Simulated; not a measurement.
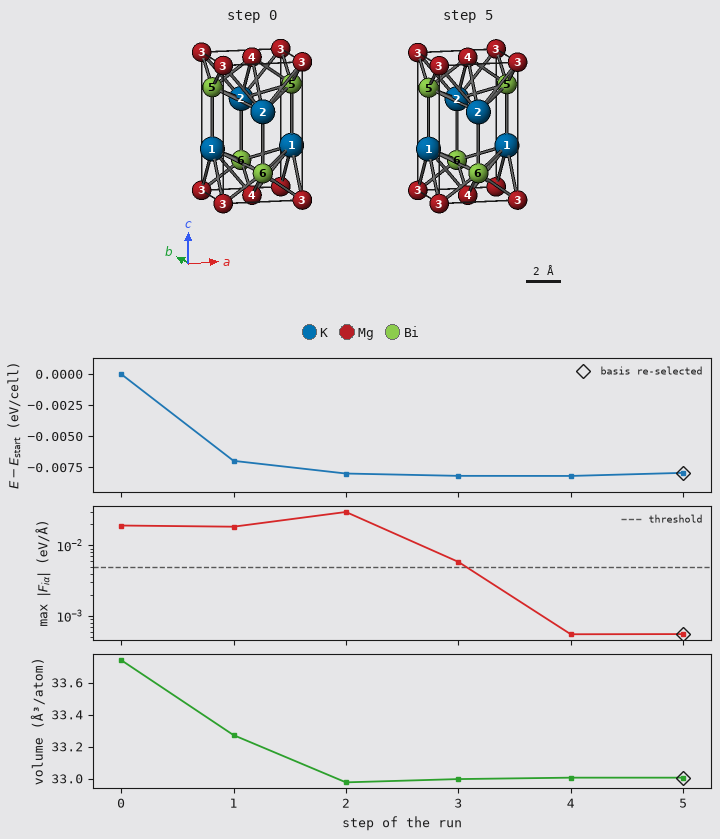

First and last geometry of a relaxation of solid KMgBi (set up in P4/nmm), with the history of the run. The picture is a ball-and-stick view of the cell of the calculation, seen slightly off an axis.

The calculation used DFT PBEsol, scalar-relativistic, plane waves, PAW.

Input
```yaml
crystal:
  lattice:
    - [4.91295125, 0.0, 0.0]
    - [0.0, 4.91295125, 0.0]
    - [0.0, 0.0, 8.38724096]
  atoms:
    - { symbol: K, position: [0.0, 0.5, 0.34808477] }
    - { symbol: K, position: [0.5, 0.0, 0.65191523] }
    - { symbol: Mg, position: [0.0, 0.0, 0.0] }
    - { symbol: Mg, position: [0.5, 0.5, 0.0] }
    - { symbol: Bi, position: [0.0, 0.5, 0.79414164] }
    - { symbol: Bi, position: [0.5, 0.0, 0.20585836] }
basis:
  ecutwfc: 420
kpoints:
  mp_grid: { grid: [8, 8, 4] }
hamiltonian:
  xc: pbesol
scf:
  occupations: { method: gaussian, width: 0.02 }
output:
  forces: true
  stress: true
  eigenvalues: true
relax:
  adjacent_minimum: "off"
  f_tol: 0.005
  max_steps: 80
  cell: { stress_tol: 0.05 }
```

Run as
```bash
dft run input.yaml --threads 4 --pin off --max-ram 9216MiB --backend cpu --events-out ev --progress --plain --runs-dir out
```

Did the run converge, and what did it change?

It converged. The energy falls by 7.9 meV per cell of the calculation in 4 accepted moves (5 points after the start). The largest force component goes from 0.019 to 0.00055 eV/Å. Pressure: −0.50 GPa at the start and 0.00 GPa at the end. The SCF was repeated once at an unchanged geometry on a basis and grid sized afresh for the cell, which shifted the energy by 0.2 meV per cell of the calculation at most. The largest moves relative to the cell, 0.014 Å, are those of Bi5 and Bi6. Bi5 goes along −c. K and Mg stay in place. Cell: a = b 4.913 → 4.863 Å (−1.0 %), c 8.387 → 8.372 Å (−0.2 %). Volume −2.2 %. Some distances before and after: K1–Bi6 3.673 → 3.635 Å, K1–Bi5 3.741 → 3.721 Å, K1–Mg3 3.815 → 3.796 Å, Mg3–Bi5 3.003 → 2.989 Å. The space group stays P4/nmm (No. 129).

Time and hardware: the PBEsol cell relaxation behind this (6 atoms in its input) needed 17 s of wall time on 4 threads (processor not recorded). The program was a development build.
